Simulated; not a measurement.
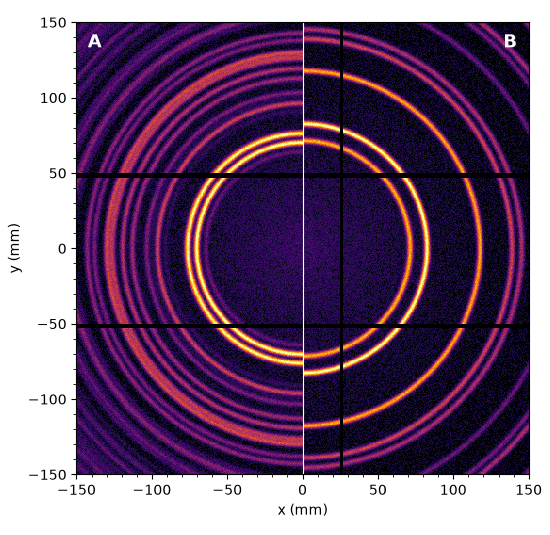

Simulated X-ray powder rings on a flat area detector normal to the beam: λ = 0.3100 Å, sample-to-detector distance 570 mm, axes in mm from the beam centre, beam polarised horizontally, for a fine-grained powder without texture. Kinematic intensities with B = 0.5 Å² for all atoms, without absorption; brightness goes as intensity to the power 0.5, clipped at the top, with counting noise. Reflections closer than the ring width show as one ring. The left and right halves show two different samples, each scaled to its strongest ring.

Structure 1:
```cif
data_structure
_symmetry_space_group_name_H-M 'P 1'
_symmetry_Int_Tables_number 1
_cell_length_a 4.3108
_cell_length_b 4.3108
_cell_length_c 4.3108
_cell_angle_alpha 90.000
_cell_angle_beta 90.000
_cell_angle_gamma 90.000
_cell_volume 80.11
loop_
_atom_site_label
_atom_site_type_symbol
_atom_site_fract_x
_atom_site_fract_y
_atom_site_fract_z
_atom_site_occupancy
Fe1 Fe 0.00000 0.00000 0.00000 1
O1 O 0.00000 0.50000 0.00000 1
Fe2 Fe 0.00000 0.50000 0.50000 1
O2 O 0.00000 0.00000 0.50000 1
Fe3 Fe 0.50000 0.00000 0.50000 1
O3 O 0.50000 0.50000 0.50000 1
Fe4 Fe 0.50000 0.50000 0.00000 1
O4 O 0.50000 0.00000 0.00000 1
```

Structure 2:
```
CELL_PARAMETERS angstrom
4.67760 0.00000 0.00000
0.00000 3.45930 0.00000
-0.79881 0.00000 5.06378
ATOMIC_POSITIONS crystal
Cu 0.25000 0.25000 0.50000
Cu 0.25000 0.75000 0.00000
O 0.50000 0.95210 0.75000
O 0.50000 0.04790 0.25000
Cu 0.75000 0.75000 0.50000
Cu 0.75000 0.25000 0.00000
O 0.00000 0.45210 0.75000
O 0.00000 0.54790 0.25000
```

All cells are input geometries of electronic-structure calculations (not necessarily at equilibrium).

> Which structure gives which half?

Half A is structure 2 (CuO): 110 at 64.1 mm (d = 2.77 Å), 002 + 11-1 at 70.2 mm (d = 2.53 + 2.53 Å), 111 + 200 at 76.2 mm (d = 2.34 + 2.31 Å), 20-2 at 96.2 mm (d = 1.857 Å).
Half B is structure 1 (FeO): 111 at 71.4 mm (d = 2.49 Å), 200 at 82.6 mm (d = 2.16 Å), 220 at 117.8 mm (d = 1.524 Å), 311 at 138.9 mm (d = 1.300 Å).

Cost: of two timed runs behind this (inputs of 4 to 8 atoms), the shorter took 0.99 s of wall time and the longer 24 s, on 2 threads (processor not recorded). The program was a development build.
